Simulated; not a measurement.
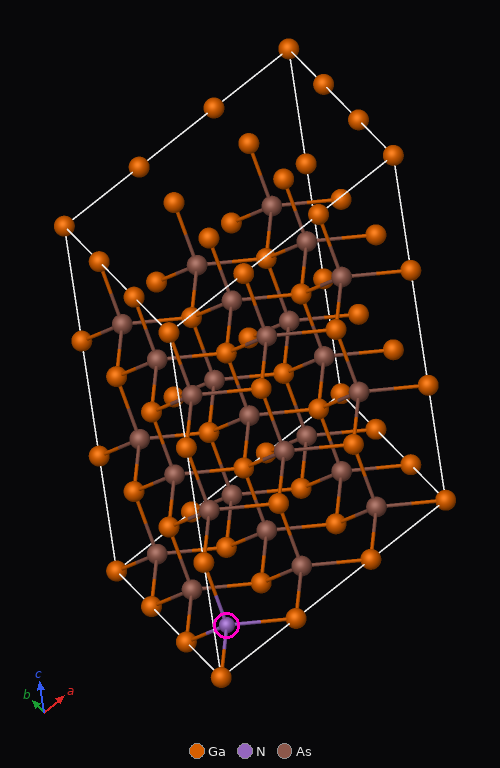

We look at a ball-and-stick model of the crystal slightly off an axis. Atoms at the boundary of the simulation cell (the box) are drawn once for each face, edge or corner they touch.

The bonds drawn are As–Ga up to 3.08 Å, Ga–N up to 2.51 Å (cut-off distances).

The composition is Ga27As26N.

Question: How is As coordinated?

Answer: Four Ga in a tetrahedral arrangement.

Question: What element is marked by the ring, and how is it coordinated?

Answer: It is the only nitrogen atom in the cell, bonded to four Ga in a tetrahedral arrangement.

Question: How far does the bonding extend?

Answer: The bonds build a three-dimensional framework.

The cell started as a structure as deposited in the Crystallography Open Database, repeated into a supercell with a point defect put in. Earlier steps of the study, as a rule a relaxation of our own, may have changed the cell and positions, so they can lie some per cent off the listed ones. It was run through an electronic-structure code as a DFT input.

At this level of theory the run's own cell isn't at rest (force components up to 1.2 eV/Å), so its distances can differ from those at equilibrium, the more so the softer the solid.

Timing: a run of the calculation behind this (54 atoms in its input) took 2.1 min (wall time) on 4 threads of Arm Neoverse V1, with a peak memory of 5.7 GiB. The command was `dft run input.yaml --threads 4 --pin off --max-ram 8192MiB --backend cpu --events-out ev --progress --plain --runs-dir out`. The host was shared, so the time is rough. The program was a development build.
